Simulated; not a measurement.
## FePt3: single-point calculation (part 2 of 2)

Continued. System: FePt3 (Pm-3m, 8 atoms in the cell). Method: DFT, PBEsol, PAW, plane waves, scalar-relativistic, spin-polarised; cutoff 420 eV, 3×6×6 k-mesh, Fermi–Dirac smearing of 0.05 eV, collinear spins. The structure derives from an entry of the Crystallography Open Database. It belongs to a series of runs on one base structure; here: parallel moments, plain SCF.

### Output, continued
```
  k-point 0 ↑: bands = ["-76.6901", "-76.6763", "-76.6625", "-76.6488", "-76.6488", "-76.6488", "-67.2519", "-67.2519", "-33.4156", "-33.4156", "-33.4156", "-33.4135", "-33.4135", "-33.4129", "-31.0753", "-31.0753", "-31.0753", "-31.0122", "-31.0122", "-30.9034", "-30.8923", "-30.8575", "-30.8575", "-30.8353", "-30.8313", "-30.8313", "-30.8313", "-30.7451", "-30.7451", "-30.7037", "-30.7037", "-30.7037", "11.8317", "14.1923", "14.6320", "15.0185", "15.2597", "15.2597", "15.4833", "15.4833", "15.4833", "15.9654", "16.2915", "16.7170", "17.1435", "17.1568", "17.1568", "17.6346", "17.6346", "18.1881", "18.1881", "18.1881", "18.7616", "18.8644", "19.3398", "19.3398", "19.5059", "19.6549", "19.6549", "19.7790", "19.7790", "19.9732", "20.0148", "21.0184", "21.0789", "21.0789", "21.0789", "21.1433", "21.2602", "21.2602", "22.0653", "22.5492", "22.5492", "22.5492", "22.5529", "23.5666", "23.5666", "23.5666", "29.1551", "29.4719", "29.4719", "29.7747", "29.9827", "29.9827", "30.4729", "30.4729", "31.7266", "32.2441", "32.8337"]
  k-point 1 ↑: bands = ["-76.6877", "-76.6744", "-76.6625", "-76.6512", "-76.6506", "-76.6488", "-67.2519", "-67.2519", "-33.4151", "-33.4151", "-33.4149", "-33.4140", "-33.4135", "-33.4131", "-31.0622", "-31.0622", "-31.0525", "-31.0279", "-30.9949", "-30.9451", "-30.8890", "-30.8618", "-30.8580", "-30.8353", "-30.8353", "-30.8323", "-30.7781", "-30.7628", "-30.7446", "-30.7307", "-30.7140", "-30.7140", "12.1978", "14.4996", "14.8668", "15.2142", "15.3675", "15.5378", "15.6183", "15.6999", "15.6999", "16.2094", "16.4466", "16.8117", "17.0397", "17.0572", "17.3220", "17.3748", "17.6453", "17.9940", "18.3406", "18.3406", "18.3620", "18.3916", "19.3431", "19.3442", "19.4795", "19.7034", "19.7097", "19.7268", "19.7400", "20.0454", "20.2795", "20.2795", "20.8417", "20.8473", "20.8689", "21.0614", "21.1722", "21.2047", "21.5544", "21.5544", "21.7427", "21.9550", "22.1067", "22.5501", "25.1866", "25.1866", "26.7565", "27.3289", "30.2534", "30.3031", "30.3165", "30.4625", "30.5013", "31.5443", "32.8756", "32.8756", "33.0103"]
  k-point 2 ↑: bands = ["-76.6813", "-76.6694", "-76.6625", "-76.6575", "-76.6556", "-76.6488", "-67.2519", "-67.2519", "-33.4150", "-33.4148", "-33.4141", "-33.4141", "-33.4136", "-33.4121", "-31.0519", "-31.0313", "-31.0313", "-31.0008", "-30.9888", "-30.9482", "-30.8682", "-30.8608", "-30.8591", "-30.8475", "-30.8475", "-30.8343", "-30.8103", "-30.8028", "-30.7430", "-30.7348", "-30.7348", "-30.7232", "13.2043", "15.2793", "15.2972", "15.6305", "15.6407", "15.9809", "16.2339", "16.3343", "16.3343", "16.6113", "16.8342", "16.8387", "16.9398", "17.0399", "17.3290", "17.5084", "17.5132", "17.6419", "17.9850", "17.9870", "18.7792", "18.7792", "18.7929", "18.7929", "19.0398", "19.0564", "19.4113", "19.5360", "19.5750", "19.6289", "19.7363", "19.7939", "19.8184", "20.1244", "20.5078", "20.5399", "20.5399", "20.6539", "20.8322", "21.0314", "21.2533", "21.6881", "22.0809", "22.5520", "24.6524", "25.2134", "27.4378", "27.4378", "29.4484", "29.9494", "31.2156", "31.7255", "31.7255", "31.8539", "32.1111", "32.1518", "32.5530"]
  k-point 19 ↓: bands = ["-76.4207", "-76.4207", "-76.4207", "-76.4206", "-76.4206", "-76.4206", "-63.5260", "-63.5260", "-30.9019", "-30.8300", "-30.7447", "-30.7359", "-30.7255", "-30.7255", "-30.6619", "-30.6619", "-30.5515", "-30.4914", "-30.4914", "-30.4787", "-30.4506", "-30.4504", "-30.4316", "-30.4316", "-30.4102", "-30.4101", "-29.7629", "-29.7551", "-29.7551", "-29.7537", "-29.7512", "-29.7512", "15.3165", "15.3165", "15.3668", "15.3944", "15.7346", "15.7346", "16.0254", "16.1030", "17.8681", "17.8681", "18.1062", "18.1062", "18.2995", "18.3575", "18.3871", "18.6540", "18.6540", "18.8692", "18.9768", "18.9787", "18.9787", "19.1360", "19.4493", "19.6429", "19.6429", "19.9715", "20.3440", "20.3465", "20.3870", "20.3870", "20.4758", "20.8036", "21.1759", "22.0410", "22.2617", "22.2617", "22.4756", "22.6652", "22.6652", "22.9520", "23.4356", "23.4356", "23.6136", "23.7306", "24.0085", "24.0945", "24.0945", "24.3343", "28.5085", "28.5085", "28.6997", "30.1176", "30.5802", "30.5802", "30.9666", "31.4863", "36.2687"]
```

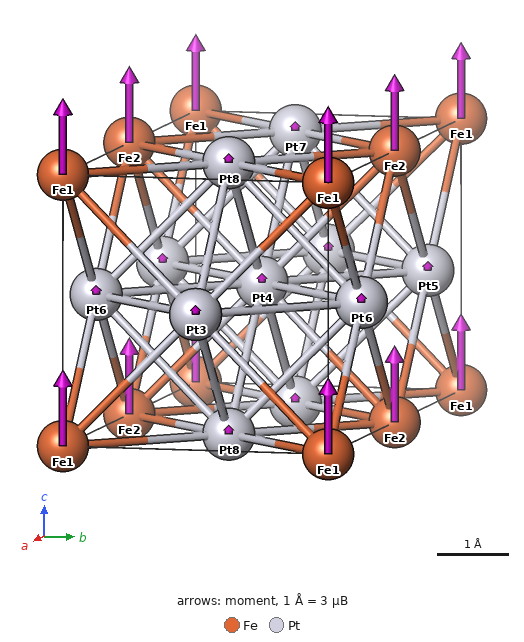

**Figure 1.** Magnetic moments of the sites as pink arrows (ball-and-stick view of the cell of the calculation, seen slightly off an axis; atoms are numbered from 1 in the order of the input); small moments hardly show. The run is collinear, so the axis drawn is arbitrary. Site moments: Fe1, Fe2 (3.30 μB); all 6 Pt atoms (0.41 μB). They are counted near the atoms and needn't add up to the moment of the cell.

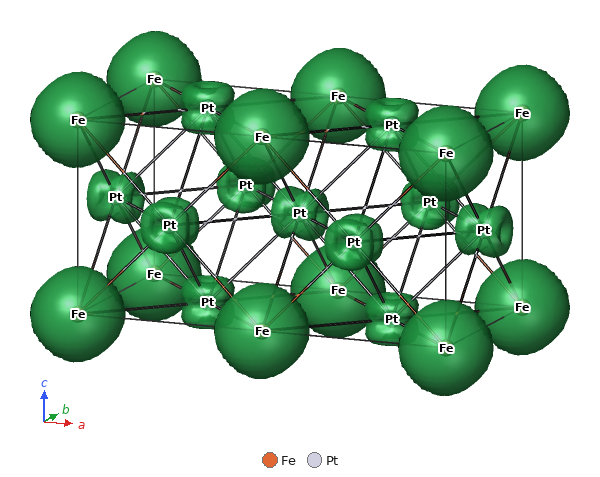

**Figure 2.** Isosurfaces of the spin density at +0.15 (green) and −0.15 e/Å³ (red), seen slightly off an axis. Sticks mark near contacts. The outline is the calculation cell. The cell of the calculation (8 atoms) carries 9.0 μB net. Only one sign reaches the isovalue. Core electrons are frozen (PAW), so the fields are smoothed inside the atomic spheres.

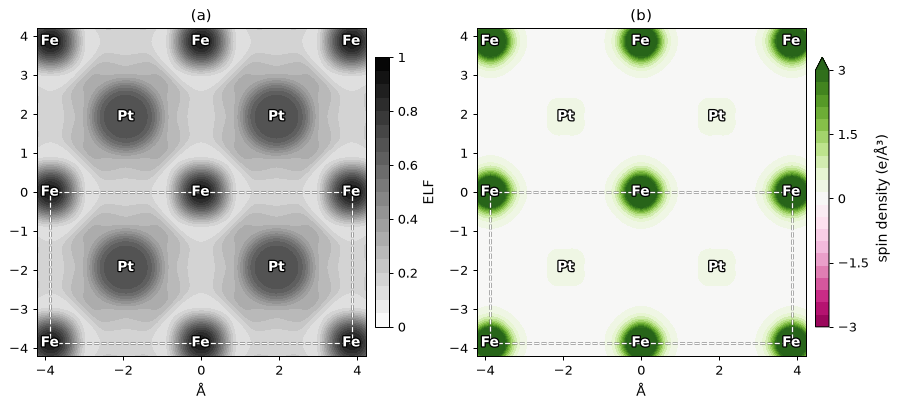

**Figure 3.** (a) electron localisation function; (b) magnetisation density (up minus down) on the (010) plane of the calculation cell. The plane passes through Fe and Pt nuclei. Fe–Pt (2.73 Å): the ELF is about 0.30 at the midpoint; no shared electron pair. The strong features right at Fe and Pt lie inside the PAW spheres (semicore, d or f shells) and say nothing about bonding. The cell of the calculation (8 atoms) carries 9.0 μB net.

The run was set up as follows.

### Input file
```yaml
crystal:
  lattice:
    - [7.728, 0.0, 0.0]
    - [0.0, 3.864, 0.0]
    - [0.0, 0.0, 3.864]
  atoms:
    - { symbol: Fe, position: [0.0, 0.0, 0.0], spin: 4.0 }
    - { symbol: Fe, position: [0.5, 0.0, 0.0], spin: 4.0 }
    - { symbol: Pt, position: [0.0, 0.5, 0.5] }
    - { symbol: Pt, position: [0.5, 0.5, 0.5] }
    - { symbol: Pt, position: [0.25, 0.0, 0.5] }
    - { symbol: Pt, position: [0.75, 0.0, 0.5] }
    - { symbol: Pt, position: [0.25, 0.5, 0.0] }
    - { symbol: Pt, position: [0.75, 0.5, 0.0] }
magnetization:
  spin_polarized: true
hamiltonian:
  xc: pbesol
  pseudopotentials: { kind: paw }
basis:
  ecutwfc: 420
kpoints:
  mp_grid: { grid: [3, 6, 6] }
scf:
  occupations: { method: fermi_dirac, width: 0.05 }
  lower_state_search: "off"
output:
  forces: true
  stress: true
  write_density: true
  write_potential: true
  elf: true
  volumetric_format: npy
```

Run as:
```bash
dft run input.yaml --threads 2 --pin off --max-ram 5120MiB --backend cpu --events-out ev --progress --plain --runs-dir out
```

### Key numbers

- outcome: converged
- space group (tolerance 0.01 Å): Pm-3m (221)
- electrons treated: 140
- free energy: −83201.9949 eV
- Fermi energy: 22.099 eV
- net moment of the cell: 9.03 μB
- integrated absolute moment: 9.26 μB
- pressure: −0.53 GPa
- largest force (length of the vector): under 0.001 eV/Å
- hardware: 2 threads of Intel Xeon (Sapphire Rapids), 192 GiB of memory available, shared host
- wall time: 59 s (CPU time 69 s)
- peak memory: 0.73 GiB

### Remarks

Spin–orbit coupling is left out, which matters for Pt.
